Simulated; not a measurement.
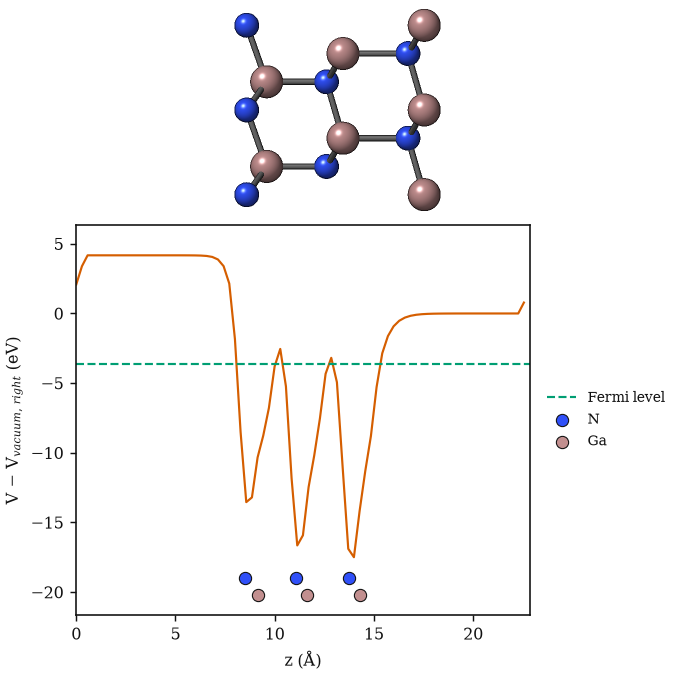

Plane-averaged electrostatic potential energy of an electron across the slab; circles at the bottom mark the heights of the atoms (positions after relaxation). The structure is drawn too.

Structure: a (111) slab cut from GaN (F-43m), ended by Ga above and N below, 6 atoms in the cell.

Computed with an electronic-structure code: DFT PBEsol, scalar-relativistic, plane waves, PAW, no spin polarisation, 9×9×1 k mesh, 420 eV cutoff, Gaussian smearing of 0.05 eV.

What is the work function?

Answer. The work function is 3.60 eV at the right face and 7.78 eV at the left.

Do the two faces differ, and what does that say about the slab's dipole?

Answer. The vacuum level is 4.17 eV higher at the left than at the right, so the slab carries a dipole along its normal; the ramp in the vacuum, at or near the edge of the plot, is the dipole correction that keeps each side flat.

How thick are slab and vacuum?

Answer. The outermost atoms are 5.8 Å apart, which leaves 17.1 Å of vacuum in a cell 22.8 Å high.

A run of the PBEsol relaxation behind this (6 atoms in its input) needed 28 s of wall time on one thread of Intel Xeon 6975P-C (Granite Rapids), with a peak memory of 0.47 GiB. The host was shared with other jobs. The program was a development build.
